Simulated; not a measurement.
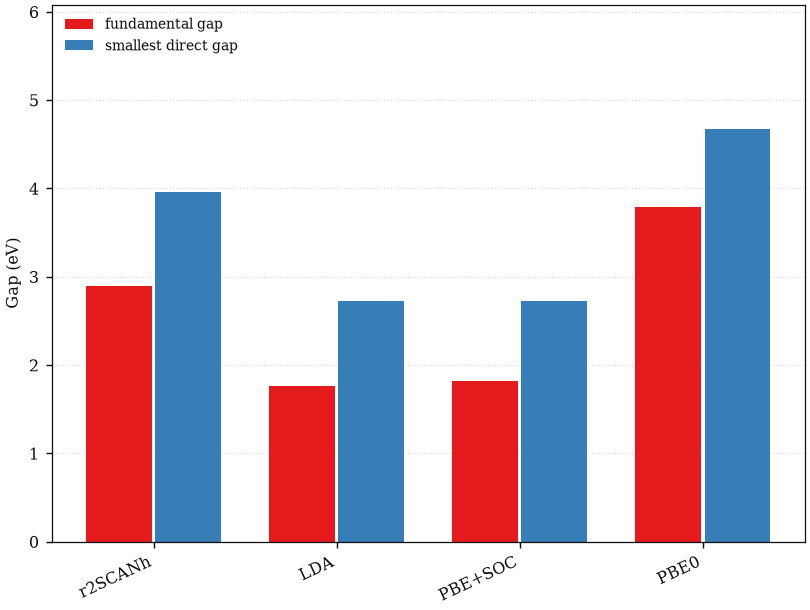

Gaps of TiPbO₃, space group P4mm, 5 atoms in the cell, at several levels of theory on one cell (plane waves and PAW; edges over the mesh and the special points).

**How does the gap depend on the level, and does its kind change?**

In rising order: LDA 1.76 eV, PBE+SOC 1.81 eV, r2SCANh 2.89 eV and PBE0 3.78 eV. It is indirect at every level.

Run times: 4 timed runs behind this (inputs of 5 atoms) took 4.7 to 97 s of wall time each, on 4 threads of Arm Neoverse N1. The hosts were shared with other jobs. The program was a development build.
